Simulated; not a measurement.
The compound is GaP (space group P6_3mc, No. 186), taken as the end point of a relaxation with the program, DFT PBE, scalar-relativistic, plane waves, PAW; the starting structure was generated, so it need not be a known form of this composition.

```cif
data_structure
_symmetry_space_group_name_H-M 'P6_3mc'
_symmetry_Int_Tables_number 186
_cell_length_a 3.8811
_cell_length_b 3.8811
_cell_length_c 6.3964
_cell_angle_alpha 90.000
_cell_angle_beta 90.000
_cell_angle_gamma 120.000
_cell_volume 83.44
loop_
_atom_site_label
_atom_site_type_symbol
_atom_site_symmetry_multiplicity
_atom_site_Wyckoff_symbol
_atom_site_fract_x
_atom_site_fract_y
_atom_site_fract_z
_atom_site_occupancy
Ga1 Ga 2 b 0.66667 0.33333 0.50054 1
P1 P 2 b 0.66667 0.33333 0.87446 1
```

Describe how the polyhedra about Ga are linked (bonds: Ga–P below 2.7 Å).

Ga: GaP4 tetrahedron, sharing corners with twelve neighbours.

They form a three-dimensional framework of corner-sharing tetrahedra.

Centre to centre across a shared corner: 3.88 to 3.91 Å.

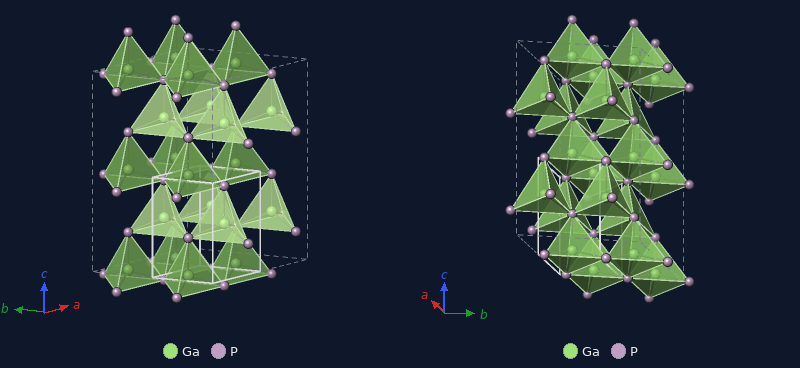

Polyhedra are drawn about Ga (bonds: Ga–P below 2.7 Å); other atoms are plain spheres. Two views of the same piece.

Timing: the PBE cell relaxation behind this (4 atoms in its input) took 37 s of wall time on one thread of Arm Neoverse N1, with a peak memory of 0.36 GiB. Command: `dft run input.yaml --threads 1 --pin off --max-ram 2560MiB --backend cpu --events-out ev --progress --plain --runs-dir out`. The host was shared with other jobs. The program was a development build.
